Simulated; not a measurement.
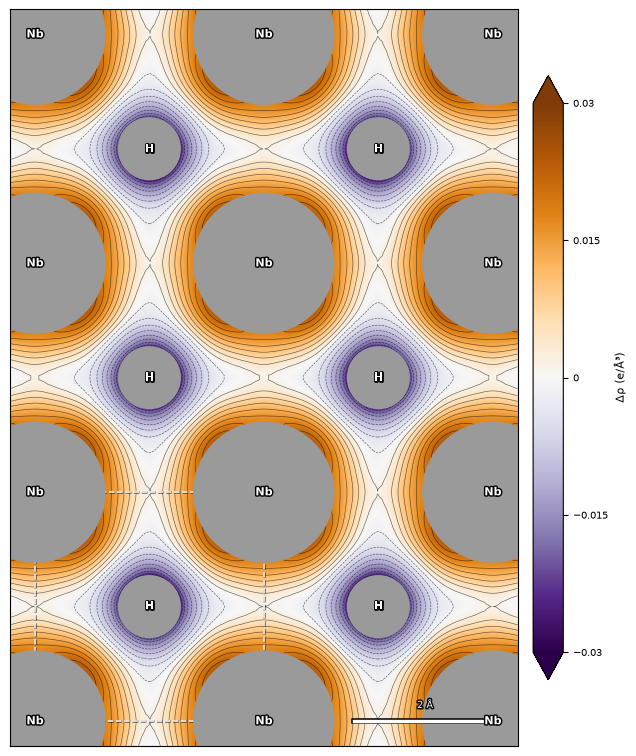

NbH: difference of two self-consistent densities at the same geometry, ρ(LDA) − ρ(r2SCAN), on the (001) plane of the conventional cell. Grey discs cover the cores, where the PAW densities can't be compared. Cores are masked to 1.0 Å (Nb) and 0.4 Å (H).

Space group I4/mmm. The cell comes from a database of computed structures, not from a measurement.

Both runs: unnamed code, scalar-relativistic, plane waves and PAW, cutoffs of 420 and 500 eV, same k-points and PAW files (made with PBE).

Q: How does the change of level move the electrons?

A: Against r2SCAN, and outside the masked cores, the largest gain lies in the shortest H–Nb contact, between the masked cores, and the largest loss lies at the edge of the masked core of H.
- Bader charges are Nb +0.65 and H −0.65 e with r2SCAN and Nb +0.56 and H −0.56 e with LDA.
- At this volume the pressure is −3 GPa with r2SCAN and −11 GPa with LDA.

Timing: of two timed runs behind this (inputs of 2 atoms), the shorter took 21 s of wall time and the longer 32 s, on one thread of Arm Neoverse N1. The hosts were shared with other jobs. The program was a development build.
